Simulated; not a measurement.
System: Si, space group P6/mmm (No. 191).

Structure:
```yaml
crystal:
  lattice:
    - [2.62054, 0.00000, 0.00000]
    - [-1.31027, 2.26946, 0.00000]
    - [0.00000, 0.00000, 2.46635]
  atoms:
    - { symbol: Si, position: [0.00000, 0.00000, 0.00000] }
```

Computed with an electronic-structure code: deformation of a crystal at fixed volume, lengths along the axis scaled against those across it, fractional coordinates fixed, by plane-wave density functional theory with PAW datasets, free energies less that of the undisturbed cell, pressure positive in compression; scalar-relativistic. Level: r2SCAN, no spin polarisation.

- wave cutoff: 500 eV
- k mesh: 24×24×22
- occupations: Gaussian
- smearing width: 0.15 eV
- k shift: (0, 0, 0) (mesh steps)
- start: as given
- path: axial
- axis direction: (0, 0, 1) (Cartesian unit vector)

What does the calculation give for the energy change and pressure against relative axial ratio? The relative axial ratio takes the values 0.80, 0.85, 0.92, 0.96, 1.00, 1.05, 1.10, 1.20, 1.30.

The energy change is 511 meV/atom at relative axial ratio 0.80 and 404 meV/atom at 1.30; the lowest computed point is at relative axial ratio 1.00 (0 meV/atom). The pressure goes from 19.1 GPa at relative axial ratio 0.80 to 11.5 GPa at 1.30, not monotonically, with a low of 2.0 GPa at 1.05.

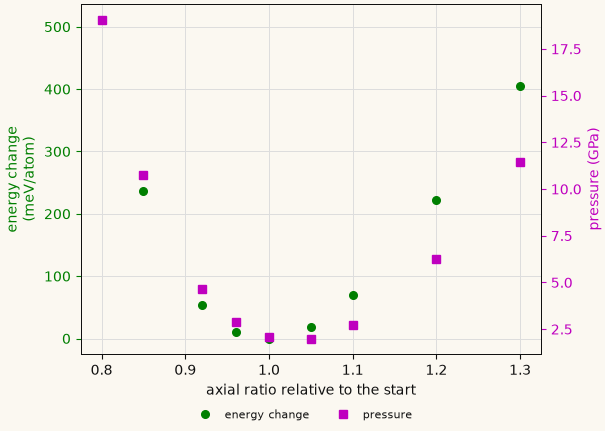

Limits of the calculation: reference crystal is not relaxed; the atomic fractions, and in a volume scan the shape, are frozen while scaling, which makes layered, chain and framework solids too stiff.

Timing: 9 of the runs behind this (r2SCAN single point) took 9.6 to 15 s of wall time each (median 14 s), on one thread of Arm Neoverse V1. Launch command: `dft run input.yaml --threads 1 --pin off --max-ram 2560MiB --backend cpu --events-out ev --progress --plain --runs-dir out`. The hosts were shared, so the times are rough. The program was a development build.
